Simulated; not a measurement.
# V (P6_3/mmc): equation of state

How stiff is V in PBEsol, and what volume does it want? The cell is scaled to several volumes.

Program: an electronic-structure code. These are calculated values, not measurements. Logs are shortened: lines on timing, memory, paths and dates and some standing lists are left out, and cuts for length are marked.

## 1. The structure

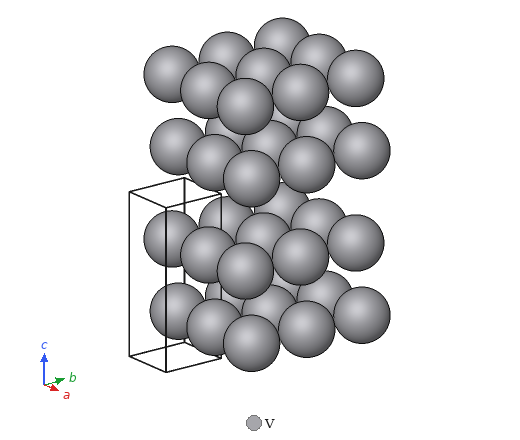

The structure, seen slightly off an axis (vanadium grey).

This isn't the form of V at room conditions, which is bcc.

## 2. Single point, PBEsol, collinear spin, ferromagnetic start, 13.04 Å³/atom (volume scaled by 0.94)

input.yaml

```yaml
crystal:
  lattice:
    - [2.551130326, 0.0, 0.0]
    - [-1.275565163, 2.2093436706, 0.0]
    - [0.0, 0.0, 4.6269143324]
  atoms:
    - { symbol: V, position: [0.3333333333, 0.6666666667, 0.25], spin: 2.0 }
    - { symbol: V, position: [0.6666666667, 0.3333333333, 0.75], spin: 2.0 }
hamiltonian:
  xc: pbesol
  pseudopotentials: { kind: paw }
magnetization:
  spin_polarized: true
kpoints:
  mp_grid: { grid: [12, 12, 6] }
scf:
  occupations: { method: fermi_dirac, width: 0.05 }
output:
  forces: true
  stress: true
  eigenvalues: true
```

Potentials or basis: built-in PAW.

Run with:

```console
> dft run input.yaml --threads 2 --pin off --max-ram 5632MiB --backend cpu --events-out ev --progress --plain --runs-dir out
```

The log of the run:

```text
Warning: RAYON_NUM_THREADS=2 ignored (pool sized by the plan → 2); use --threads N
Engine: dft, aarch64-unknown-linux-gnu
Pseudopotentials: kind: paw
Pseudopotential: V, paw, valence charge 13, recommended cutoff 420 eV (normal), V.paw
Functional definition: PBEsol
  exchange = pbesol_x
  correlation = pbesol_c
Crystal: 2 atoms, lattice volume = 26.079 Å³
Basis set: ecut = 420 eV, 513 PW (Γ), exchange–correlation on 36×36×64 points (8 copies of the dense FFT grid, shifted against one another)
Bands: 19, of which v1, the nominal top of the filled ones, is band 13 counted from 1 (12 counted from 0)
Symmetry: 24 space group operations
Space group: P63/mmc (ITA 194), of the structure as read, at distance tolerance 3.0e-5 Å
Magnetic group: BNS 194.263 (UNI 1493), of the structure as read, at distance tolerance 3.0e-5 Å
k-points: 76 of 864
Non-local potential: V, projectors of the file, l = 0: 3, l = 1: 2, l = 2: 3, l = 3: 1
PAW form: soft (Blöchl's): semilocal exchange-correlation on the pseudo side does not see the compensation charge
PAW frozen core: V, regenerated for the run's functional, and the local potential with it (the file was generated under x = pbe(κ = 0.804, μ = 0.2195149727645171), c = pbe(β = 0.06672455060314922))
PAW one-centre angular grid: V, 590 points (default); XC on 64 Gauss nodes
Initial density: superposition of atomic densities (chi_scale 0.1, normalization cell)
Starting moments: Σ|m| = 4 μB on 2 of 2 sites
Initial wavefunctions: pseudopotential atomic-orbital guess
Functional: x = pbesol(κ = 0.804, μ = 0.12345679012345678), c = pbesol(β = 0.046)
SCF iter   1: F=—  HF=-5771.458896 eV  |F-HF|=—  |Δ(HF+E_count)|=         —  Δρ=1.64e-1 (↑1.64e-1 ↓8.42e-2)  dr2=2.21e0  dr2_m=3.47e0  M=0.909 μB ∫|m|=0.910 μB  β_m=0.30  ethr=3.10e-3  ⟨swp⟩=3.7  Hψ=10596  notcnv=0
Mixer restart at iter 1: flushing history
preconditioner: auto → none  [metal: Δε(μ)=0.004 eV  Ē_g=5.118 eV  σ=0.050 eV  W_gap=0.02  n_scr=4 (ndim 8)  ℏωp=23.0 eV  f_vac=0.000  D(μ)=2.86/eV (n_scr^D=36)  sad-step TF]
SCF iter   2: F=—  HF=-5770.027466 eV  |F-HF|=—  |Δ(HF+E_count)|=    1.43e0  Δρ=1.10e-1 (↑1.10e-1 ↓6.94e-2)  dr2=6.80e-1  dr2_m=1.84e0  M=0.799 μB ∫|m|=0.800 μB  β_m=0.62  ethr=3.10e-3  ⟨swp⟩=2.8  Hψ=5972  notcnv=0  defer=76
SCF iter   3: F=—  HF=-5770.059787 eV  |F-HF|=—  |Δ(HF+E_count)|=   3.23e-2  Δρ=3.13e-2 (↑3.13e-2 ↓1.52e-2)  dr2=8.44e-2  dr2_m=1.21e-1  M=0.244 μB ∫|m|=0.244 μB  β_m=0.63  ethr=2.62e-3  ⟨swp⟩=2.0  Hψ=4015  notcnv=0  defer=76
SCF iter   4: F=—  HF=-5770.058152 eV  |F-HF|=—  |Δ(HF+E_count)|=   1.64e-3  Δρ=4.12e-3 (↑2.04e-3 ↓4.12e-3)  dr2=3.11e-3  dr2_m=1.57e-3  M=0.048 μB ∫|m|=0.048 μB  β_m=0.82  ethr=3.25e-4  ⟨swp⟩=2.7  Hψ=6035  notcnv=0  defer=56
SCF iter   5: F=—  HF=-5770.053615 eV  |F-HF|=—  |Δ(HF+E_count)|=   4.54e-3  Δρ=3.06e-3 (↑9.71e-4 ↓3.06e-3)  dr2=1.44e-3  dr2_m=8.09e-4  M=-0.007 μB ∫|m|=0.008 μB  β_m=0.71  ethr=1.20e-5  ⟨swp⟩=2.0  Hψ=5530  notcnv=0  defer=52
SCF iter   6: F=—  HF=-5770.054139 eV  |F-HF|=—  |Δ(HF+E_count)|=   5.24e-4  Δρ=8.74e-4 (↑2.51e-4 ↓8.74e-4)  dr2=1.51e-4  dr2_m=5.48e-5  M=0.000 μB ∫|m|=0.002 μB  β_m=0.86  ethr=5.55e-6  ⟨swp⟩=2.2  Hψ=4200  notcnv=0  defer=52
SCF iter   7: F=—  HF=-5770.054200 eV  |F-HF|=—  |Δ(HF+E_count)|=   6.12e-5  Δρ=1.26e-4 (↑5.54e-5 ↓1.26e-4)  dr2=5.10e-6  dr2_m=7.52e-7  M=0.001 μB ∫|m|=0.001 μB  β_m=0.93  ethr=5.81e-7  ⟨swp⟩=2.9  Hψ=4689  notcnv=0  defer=52
SCF iter   8: F=—  HF=-5770.054202 eV  |F-HF|=—  |Δ(HF+E_count)|=   1.18e-6  Δρ=8.22e-6 (↑8.22e-6 ↓7.02e-6)  dr2=3.32e-8  dr2_m=4.43e-9  M=0.000 μB ∫|m|=0.000 μB  β_m=0.90  ethr=1.96e-8  ⟨swp⟩=2.7  Hψ=4704  notcnv=0  defer=50
SCF iter   9: F=—  HF=-5770.054202 eV  |F-HF|=—  |Δ(HF+E_count)|=   1.83e-8  Δρ=1.04e-6 (↑1.04e-6 ↓1.03e-6)  dr2=4.57e-10  dr2_m=1.13e-10  M=-0.000 μB ∫|m|=0.000 μB  β_m=0.89  ethr=1.28e-10  ⟨swp⟩=2.9  Hψ=4936  notcnv=0  defer=50
SCF iter  10: F=-5770.054202 eV  HF=-5770.054202 eV  |F-HF|=2.00e-11  |Δ(HF+E_count)|=  3.09e-10  Δρ=2.73e-7 (↑2.73e-7 ↓2.40e-7)  dr2=8.40e-12  dr2_m=1.33e-11  M=-0.000 μB ∫|m|=0.000 μB  ethr=1.76e-12  ⟨swp⟩=2.2  Hψ=9419  notcnv=0
SCF 1 converged in 10 iterations: F = -5770.054202 eV  dr2 = 8.40e-12
the search or the solves at the SCF's close seem to have found levels that the self-consistency loop had missed (the run counts 2). By its estimate they hold under 1e-12 electrons; where the run keeps them, the occupations were computed again with them
WARN: the starting moments were not kept: the SCF closed with an absolute magnetisation of 8.6e-6 μB, where they sum to 4 μB in size (2 sites). That is at most 0.1 of that sum. Measured as dr2_m measures the in/out step, that magnetisation stands 1.3e-11 eV from none, at or under the dr2_threshold of 1.0e-7 eV: it is no larger than a step whose dr2_m would equal this threshold. The system may hold no moment; this SCF shows only that its start led to no more than that. To try another start: raise the starting moments (crystal.atoms[].spin, magnetization.per_species, magnetization.initial_magnetization, or on a non-collinear deck that types none of these the spinor_matrix: blocks that start its atoms; where the total moment is fixed, keep their sum and leave initial_magnetization as it is; typed ones take the place of any that the run laid by itself, positive ones on a crystal's lanthanoids without a Hubbard term where scf.initial_density.shell_occupations: [] is typed) or, if the notice of its spin-set hold's release reads "site moments contracting" or "site moments show no strong build", lengthen the hold (scf.mixing.spin_hold: { on: { confirm: 4 } }). Each may lead to a state that holds a moment. A second SCF, from the converged charge density, with the starting moments and any scf.initial_density.shell_occupations laid on it anew, would have followed, and was not run: the deck does not ask for one (magnetization.retry_lost_moments is false, the default). To let it run, set magnetization.retry_lost_moments: true and run the deck again, where that key's refused combinations let it; where memory then withholds it, that run's warning says so.
SCF converged after 10 iterations
Magnetization: -0.0000 μB (13.0000 up, 13.0000 down)
Absolute magnetization: 0.0000 μB (∫|ρ↑−ρ↓|)
Spin contamination: 0.0000 ħ² per cell (⟨S²⟩ above its minimum at these occupations)
Per-site moments (μB) at R_I (Å): [(-3.03310714707027e-6, 1.0523412594557389), (-3.0331071468999023e-6, 1.0523412594557389)]
Free energy (F): -5770.054202 eV
Harris-Foulkes:  -5770.054202 eV  (|F-HF|=2.00e-11)
Internal energy: -5770.031824 eV  (E = F + TS)
E sigma→0 (E₀):  -5770.043013 eV
Entropy (-TS):   -0.022378 eV (-11.189 meV/atom)
Fermi energy:    17.391621 eV
--- Per-component energies (eV) ---
  E_band       = -271.261546
  E_kinetic    = 675.210044
  E_local      = -1755.926838  (includes V_loc(G=0)·N_el)
  E_nonlocal   = -86.726078
  E_hartree    = 811.364061
  E_xc         = -259.607883
  E_vxc        = -330.600745  (∫ρ·V_xc dr)
  E_paw        = -2173.577379  (= ΣΔE_a)
  E_vpaw       = -395.946690  (= ΣTr[D̂ρ^β])
  E_aug_tail   = 0.000528  (compensation charges beyond the density's cutoff)
  E_ewald      = -2981.067636
  E_core_change = 0.299358  (= ΣΔE_core)
  E_smearing   = -0.022378  (= −TS)
  E_closure    = -0.000000  (closes the sum)
  Σ components = -5770.054202   (vs F -5770.054202, Δ=0.00e0)
--- Forces (eV/Å), atoms counted from 1 ---
  atom   1  V     -0.00000000    -0.00000000     0.00000000
  atom   2  V     -0.00000000     0.00000000     0.00000000
  max |Σ_I F_I| component: 2.78e-17 eV/Å
--- Stress (GPa, compression-positive) ---
        4.051154       0.000000       0.000000
       -0.000000       4.051154       0.000000
        0.000000       0.000000       3.776493
  P = ⅓ Tr σ = 3.9596 GPa (39.596 kbar)
--- Band table (eV; the first three rows and the last of 152) ---
  k-point 0 ↑: bands = ["-46.3210", "-46.1802", "-20.5970", "-19.8053", "-19.6471", "-19.6471", "-19.5773", "-19.5773", "10.3721", "13.7882", "16.7426", "17.2541", "17.7243", "17.7243", "18.0703", "18.0703", "19.3576", "19.3576", "20.5099"]
  k-point 1 ↑: bands = ["-46.3117", "-46.1897", "-20.5458", "-19.8603", "-19.6424", "-19.6424", "-19.5820", "-19.5820", "10.6075", "13.6616", "16.6597", "16.8953", "17.7083", "17.7083", "18.0149", "18.0149", "19.4798", "19.4798", "20.4734"]
  k-point 2 ↑: bands = ["-46.2861", "-46.2157", "-20.4045", "-20.0089", "-19.6297", "-19.6297", "-19.5948", "-19.5948", "11.2718", "13.1435", "16.3833", "16.4589", "17.7037", "17.7037", "17.8872", "17.8872", "19.7718", "19.7718", "20.3421"]
  k-point 75 ↓: bands = ["-46.0147", "-46.0147", "-20.4320", "-20.4320", "-20.3382", "-20.3382", "-19.9171", "-19.9171", "15.6498", "15.6498", "15.6607", "15.6607", "16.8073", "16.8073", "18.4038", "18.4038", "20.5439", "20.5439", "26.0193"]
```

It took 2.9 s on 2 threads of Arm Neoverse V2, shared host; peak memory 0.36 GiB.

Results:

```yaml
Free_energy: -5770.0542 eV
Pressure: 4.0 GPa
Band_gap_on_the_k_mesh: none (metal or under the smearing width)
Net_moment: 0.00 μB per cell
Absolute_moment: 0.00 μB per cell
```

Caveat: the starting moments weren't kept.

## 3. Single point, PBEsol, collinear spin, ferromagnetic start, 13.32 Å³/atom (volume scaled by 0.96)

input.yaml: that of step 2 with these lines changed.

```diff
@@ -2,5 +2,5 @@
   lattice:
-    - [2.551130326, 0.0, 0.0]
-    - [-1.275565163, 2.2093436706, 0.0]
-    - [0.0, 0.0, 4.6269143324]
+    - [2.5690966245, 0.0, 0.0]
+    - [-1.2845483122, 2.2249029415, 0.0]
+    - [0.0, 0.0, 4.6594993097]
   atoms:
```

Potentials or basis: built-in PAW.

Run with:

```console
> dft run input.yaml --threads 2 --pin off --max-ram 5632MiB --backend cpu --events-out ev --progress --plain --runs-dir out
```

It took 2.9 s on 2 threads of Arm Neoverse V2, shared host; peak memory 0.36 GiB.

Results (log left out):

```yaml
Free_energy: -5770.0607 eV
Pressure: -0.2 GPa
Band_gap_on_the_k_mesh: none (metal or under the smearing width)
Net_moment: 0.00 μB per cell
Absolute_moment: 0.00 μB per cell
```

Caveat: the starting moments weren't kept.

## 4. Single point, PBEsol, collinear spin, ferromagnetic start, 13.59 Å³/atom (volume scaled by 0.98)

input.yaml: that of step 3 with these lines changed.

```diff
@@ -2,5 +2,5 @@
   lattice:
-    - [2.5690966245, 0.0, 0.0]
-    - [-1.2845483122, 2.2249029415, 0.0]
-    - [0.0, 0.0, 4.6594993097]
+    - [2.5868150921, 0.0, 0.0]
+    - [-1.293407546, 2.2402475846, 0.0]
+    - [0.0, 0.0, 4.6916348032]
   atoms:
```

Run with:

```console
> dft run input.yaml --threads 2 --pin off --max-ram 5632MiB --backend cpu --events-out ev --progress --plain --runs-dir out
```

Run time: 3 s. Hardware: 2 threads of Arm Neoverse V2, shared host; peak memory 0.36 GiB.

Results (log left out):

```
Free energy            : -5770.0536 eV
Pressure               : -3.9 GPa
Band gap on the k mesh : none (metal or under the smearing width)
Net moment             : 0.00 μB per cell
Absolute moment        : 0.00 μB per cell
```

Caveat: the starting moments weren't kept.

## 5. Single point, PBEsol, collinear spin, ferromagnetic start, 13.87 Å³/atom

input.yaml: that of step 4 with these lines changed.

```diff
@@ -2,5 +2,5 @@
   lattice:
-    - [2.5868150921, 0.0, 0.0]
-    - [-1.293407546, 2.2402475846, 0.0]
-    - [0.0, 0.0, 4.6916348032]
+    - [2.6042941027, 0.0, 0.0]
+    - [-1.3021470513, 2.2553848518, 0.0]
+    - [0.0, 0.0, 4.723336]
   atoms:
```

Run with:

```console
> dft run input.yaml --threads 2 --pin off --max-ram 5632MiB --backend cpu --events-out ev --progress --plain --runs-dir out
```

Wall time 3 s (2 threads of Arm Neoverse V2, shared host); peak memory 0.36 GiB.

Results (log left out):

```yaml
Free_energy: -5770.0343 eV
Pressure: -7.2 GPa
Band_gap_on_the_k_mesh: none (metal or under the smearing width)
Net_moment: 0.00 μB per cell
Absolute_moment: 0.00 μB per cell
```

Caveat: the starting moments weren't kept.

## 6. Single point, PBEsol, collinear spin, ferromagnetic start, 14.15 Å³/atom (volume scaled by 1.02)

input.yaml: that of step 5 with these lines changed.

```diff
@@ -2,5 +2,5 @@
   lattice:
-    - [2.6042941027, 0.0, 0.0]
-    - [-1.3021470513, 2.2553848518, 0.0]
-    - [0.0, 0.0, 4.723336]
+    - [2.6215415862, 0.0, 0.0]
+    - [-1.310770793, 2.2703216106, 0.0]
+    - [0.0, 0.0, 4.7546172825]
   atoms:
```

Potentials or basis: built-in PAW.

Run with:

```console
> dft run input.yaml --threads 2 --pin off --max-ram 5632MiB --backend cpu --events-out ev --progress --plain --runs-dir out
```

It took 3 s on 2 threads of Arm Neoverse V2, shared host; peak memory 0.36 GiB.

The run converged. Its results:

* Free energy: -5770.0040 eV
* Pressure: -10.2 GPa
* Band gap on the k mesh: none (metal or under the smearing width)
* Net moment: 0.00 μB per cell
* Absolute moment: 0.00 μB per cell

Caveat: the starting moments weren't kept.

## 7. Single point, PBEsol, collinear spin, ferromagnetic start, 14.43 Å³/atom (volume scaled by 1.04)

input.yaml: that of step 6 with these lines changed.

```diff
@@ -2,5 +2,5 @@
   lattice:
-    - [2.6215415862, 0.0, 0.0]
-    - [-1.310770793, 2.2703216106, 0.0]
-    - [0.0, 0.0, 4.7546172825]
+    - [2.6385650605, 0.0, 0.0]
+    - [-1.3192825302, 2.2850643718, 0.0]
+    - [0.0, 0.0, 4.7854922858]
   atoms:
```

Run with:

```console
> dft run input.yaml --threads 2 --pin off --max-ram 5632MiB --backend cpu --events-out ev --progress --plain --runs-dir out
```

It took 3.1 s on 2 threads of Arm Neoverse V2, shared host; peak memory 0.37 GiB.

It converged, with:

```
Free energy            : -5769.9638 eV
Pressure               : -13.0 GPa
Band gap on the k mesh : none (metal or under the smearing width)
Net moment             : 0.00 μB per cell
Absolute moment        : 0.00 μB per cell
```

Caveat: the starting moments weren't kept.

## 8. Single point, PBEsol, collinear spin, ferromagnetic start, 14.70 Å³/atom (volume scaled by 1.06)

input.yaml: that of step 7 with these lines changed.

```diff
@@ -2,5 +2,5 @@
   lattice:
-    - [2.6385650605, 0.0, 0.0]
-    - [-1.3192825302, 2.2850643718, 0.0]
-    - [0.0, 0.0, 4.7854922858]
+    - [2.6553716605, 0.0, 0.0]
+    - [-1.3276858302, 2.2996193144, 0.0]
+    - [0.0, 0.0, 4.8159739502]
   atoms:
```

Run with:

```console
> dft run input.yaml --threads 2 --pin off --max-ram 5632MiB --backend cpu --events-out ev --progress --plain --runs-dir out
```

Wall time 3.3 s (2 threads of Arm Neoverse V2, shared host); peak memory 0.37 GiB.

It converged, with:

| Property | Result |
| --- | --- |
| Free energy | -5769.9145 eV |
| Pressure | -15.4 GPa |
| Band gap on the k mesh | none (metal or under the smearing width) |
| Net moment | 0.00 μB per cell |
| Absolute moment | 0.00 μB per cell |

Caveat: the starting moments weren't kept.

## 9. Equation of state, PBEsol, collinear spin, ferromagnetic start

Potentials or basis: built-in PAW.

This step only gathers the single runs of the series.

Results:

* Equilibrium volume: 13.31 Å³/atom
* Bulk modulus at fixed shape and positions: 188 GPa
* Pressure derivative of the bulk modulus: 4.0

Energy against volume, from the lowest point:
| volume (Å³/atom) | energy (meV/atom) |
| --- | --- |
| 13.039 | 3.24 |
| 13.317 | 0.00 |
| 13.594 | 3.53 |
| 13.872 | 13.17 |
| 14.149 | 28.33 |
| 14.427 | 48.46 |
| 14.704 | 73.08 |

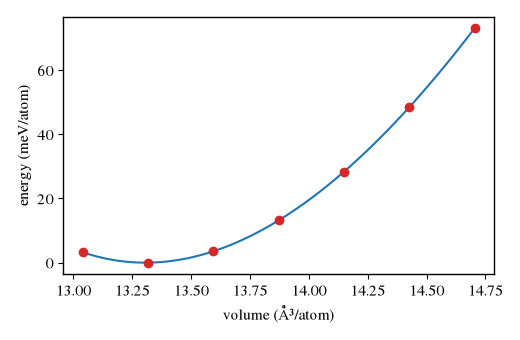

E(V) and its fit.

Caveat: the cell was scaled at fixed shape and fractional positions, which overstates the stiffness of a crystal with free parameters, most of all of layers and chains.
